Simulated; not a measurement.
System: F on a slab of content VN.

The given structure:
```yaml
crystal:
  lattice:
    - [2.87990, 0.00000, 0.00000]
    - [0.00000, 2.87990, 0.00000]
    - [0.00000, 0.00000, 23.10930]
  atoms:
    - { symbol: V, position: [0.50000, 0.50000, 0.36782] }
    - { symbol: N, position: [0.00000, 0.00000, 0.36782] }
    - { symbol: V, position: [0.00000, 0.00000, 0.45594] }
    - { symbol: N, position: [0.50000, 0.50000, 0.45594] }
    - { symbol: V, position: [0.50000, 0.50000, 0.54787] }
    - { symbol: N, position: [0.00000, 0.00000, 0.54528] }
    - { symbol: V, position: [0.00000, 0.00000, 0.62732] }
    - { symbol: N, position: [0.50000, 0.50000, 0.63841] }
```

Input of one of the runs behind the figure:
```
crystal:
  lattice:
    - [2.8799338752, 0.0, 0.0]
    - [0.0, 2.8799338752, 0.0]
    - [0.0, 0.0, 25.1092623175]
  atoms:
    - { symbol: V, position: [0.5, 0.5, 0.3385204987] }
    - { symbol: "N", position: [0.0, 0.0, 0.3385204987] }
    - { symbol: V, position: [0.0, 0.0, 0.4196228722] }
    - { symbol: "N", position: [0.5, 0.5, 0.4196228722] }
    - { symbol: V, position: [0.5, 0.5, 0.5042346053] }
    - { symbol: "N", position: [0.0, 0.0, 0.5018466472] }
    - { symbol: V, position: [0.0, 0.0, 0.5773566253] }
    - { symbol: "N", position: [0.5, 0.5, 0.5875627221] }
    - { symbol: F, position: [0.0, 0.5, 0.6385399266] }
basis:
  ecutwfc: 420
kpoints:
  mp_grid: { grid: [10, 10, 1] }
hamiltonian:
  xc: pbesol
scf:
  occupations: { method: gaussian, width: 0.1 }
output:
  forces: true
  eigenvalues: true
  write_density: true
  write_potential: true
  elf: true
  volumetric_format: npy
relax:
  adjacent_minimum: "off"
  f_tol: 0.03
  max_steps: 70
  constraints: [{ sites: [0, 1, 2, 3] }]
efield:
  axis: 3
  dipole_correction: true
  ramp_width: 0.04
```

Command:
```bash
dft run input.yaml --threads 2 --pin off --max-ram 5120MiB --backend cpu --events-out ev --progress --plain --runs-dir out
```

Calculation: adsorption at several starting sites on a slab cut from the named crystal, one adsorbate a surface cell, the lower planes held, the adsorption energy counts from the clean slab and the free, spin-polarised adsorbate, negative where bound, plane waves with PAW datasets, Γ-centred k mesh. Level: PBEsol, no spin polarisation.

- crystal formula: VN
- crystal space group number: 225
- Miller index h: 1
- Miller index k: 0
- Miller index l: 0
- top plane: VN
- bottom plane: VN
- planes: 4
- surface cell: (1, 1)
- slab thickness as cut: 6.11 Å
- vacuum: 17 Å
- surface area: 8.294 Å²
- wave cutoff: 420 eV
- k mesh: 10×10×1
- occupations: Gaussian
- smearing width: 0.1 eV
- boundary: dipole corrected
- adsorbate: F

Sites are named by a rule of distances and placed in fractions of the cell vectors a and b; the slab's top layers relax too; key: 1 = top site at (0.50, 0.50); 2 = hollow site at (0.00, 0.50); 3 = bridge site at (0.25, 0.75).

What does the calculation give for the adsorption energy of each starting site?

The adsorbate slid sideways from no. 3 (by 1.0 Å). Among these starts the lowest is no. 3, at −4.555 eV; the next, no. 2, is 0.802 eV higher. In rising order: no. 3 (−4.555), no. 2 (−3.753), no. 1 (−1.734), in eV. The height over highest slab atom, in Å, is 1.769 for no. 1, 1.426 for no. 2 and 1.730 for no. 3. The lateral move, in Å, is 0.00 for no. 1, 0.00 for no. 2 and 1.02 for no. 3.

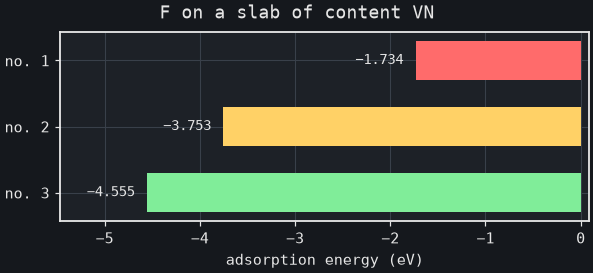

Caveats: no spin polarisation, a magnetic state may lie lower; xc potential rough in thin density.

Cost: 4 timed runs behind this (PBEsol relaxation; inputs of 8 to 9 atoms) needed 29 to 50 s of wall time each, on 2 threads of AMD EPYC 9R45 (Zen 5) or Arm Neoverse V2. The hosts were shared, and the program was a development build.
